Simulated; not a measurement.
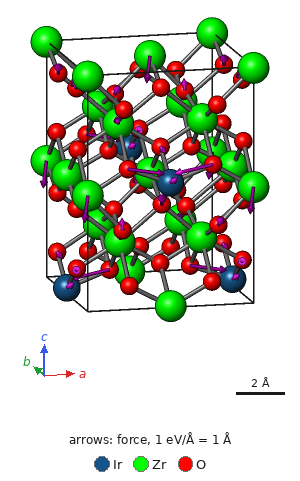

Starting geometry of a defect cell of composition Zr$_{7}$IrO$_{16}$ (cell charge +1) with the computed forces as purple arrows. The picture is a ball-and-stick view of the conventional cell (2 times the calculation's cell), seen slightly off an axis. Lengths and directions refer to the drawn axes.

Case: Ir on a Zr site (a), charge +1, atoms relaxed at the host's cell.

These are results of DFT PBE, scalar-relativistic, plane waves, PAW, not measurements. (plane-wave cutoff 420 eV; k-point mesh 2 × 2 × 2; occupations gaussian; smearing width 0.01 eV; collinear spin; atoms relaxed in a fixed cell; force threshold 0.025 eV/Å; at most 45 steps)

What follows when this structure is relaxed?

It isn't relaxed: the largest force vector, on an O atom, is 1.77 eV/Å. The final displacements have little in common with the starting forces (cosine between the two patterns 0.20). The energy falls by 0.888 eV per cell of the calculation in 10 accepted moves (11 points after the start). The largest force component goes from 1.3 to 0.00071 eV/Å. The line search rejected the trial step at point 4 of the run, counted from 0. The atom that moves furthest is an O atom (0.35 Å along [1 0 1]). Largest moves by element: O 0.35 Å, Ir 0.29 Å, Zr 0.07 Å. The cell doesn't change. Some distances before and after: Ir–O 2.860 → 2.354 Å, Ir–O 2.083 → 2.354 Å, O–Zr 2.407 → 2.137 Å, O–Zr 2.435 → 2.170 Å. New near contacts form: Ir–O (2.86 → 2.35 Å). Bond angles that change, for instance: O–Ir–O 139.5° → 109.5°, Ir–O–Zr 128.6° → 115.1°, Ir–O–Zr 102.3° → 115.1°. The program noted that the starting moments weren't kept.

Limits of the set-up: the periodic images lie only 7.2 Å apart, so the values are limited by the cell's size; the cell is charged, on a uniform background, and energies carry no finite-size correction.

Timing: the PBE relaxation behind this (24 atoms in its input) needed 91 s of wall time on 4 threads of Intel Xeon 6975P-C (Granite Rapids), with a peak memory of 1.4 GiB. Command: `dft run input.yaml --threads 4 --pin off --max-ram 10240MiB --backend cpu --events-out ev --progress --plain --runs-dir out`. The machine was shared, so the time is rough. The program was a development build.
